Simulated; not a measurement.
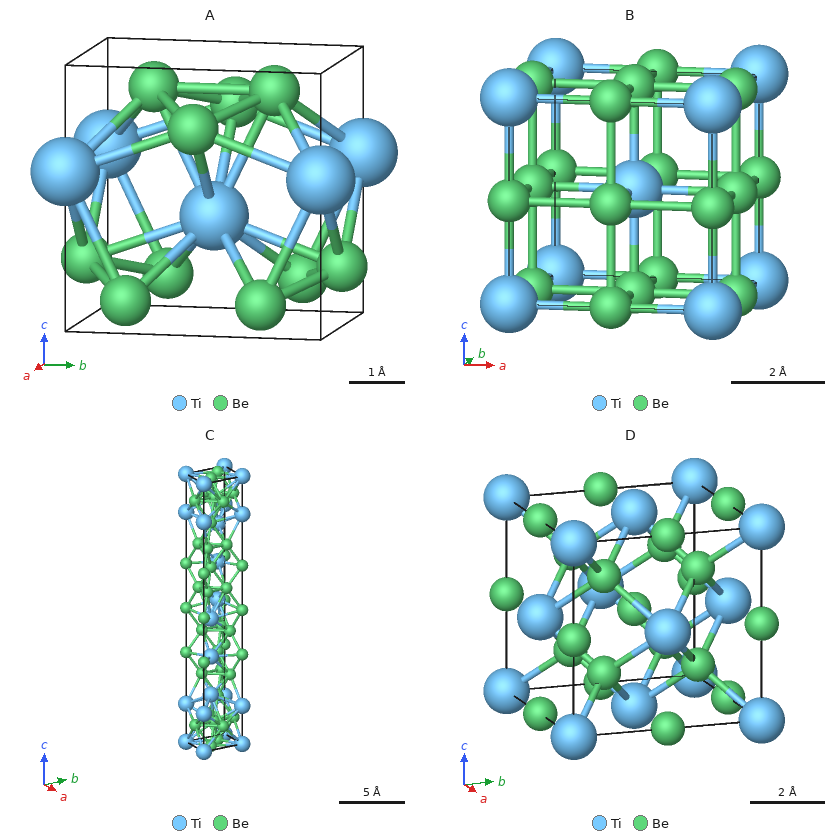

Four structures of TiBe$_{3}$, each relaxed to rest (conventional cells in solid outline, small ones repeated, each panel with its own scale). Method: DFT PBE, scalar-relativistic, plane waves, PAW, without spin polarisation.

**Give the type and space group of each panel.**

A: 8 atoms a cell on a primitive orthorhombic lattice, Pmmn; B: 8 atoms a cell on a body-centred cubic lattice, Im-3m; C: 36 atoms a cell on a rhombohedral (trigonal R) lattice, R-3m; D: D0₃ (BiF₃ or Fe₃Al type), Fm-3m.

**Rank them by energy, lowest first.**

C, then A (+57 meV/atom), D (+157 meV/atom) and B (+887 meV/atom), energies at zero smearing.

**Collect the results in a table.**

| panel | structure | E − E(lowest) (meV/atom) | volume (Å³/atom) | gap (eV) |
| --- | --- | --- | --- | --- |
| C | R-3m | 0 | 10.2 | metal |
| A | Pmmn | 57 | 10.5 | metal |
| D | Fm-3m | 157 | 10.2 | metal |
| B | Im-3m | 887 | 11.6 | metal |

Some of these may be structure types tried for this composition rather than known phases, and the most stable form need not be among them. Gaps are taken on the k-mesh or band path of each run.

Timing: 4 timed runs behind this (PBE cell relaxation; inputs of 4 to 12 atoms) took 13 s to 5 min of wall time each, on one thread of Arm Neoverse V1 or Arm Neoverse V2. The hosts were shared, so the times are rough. The program was a development build.
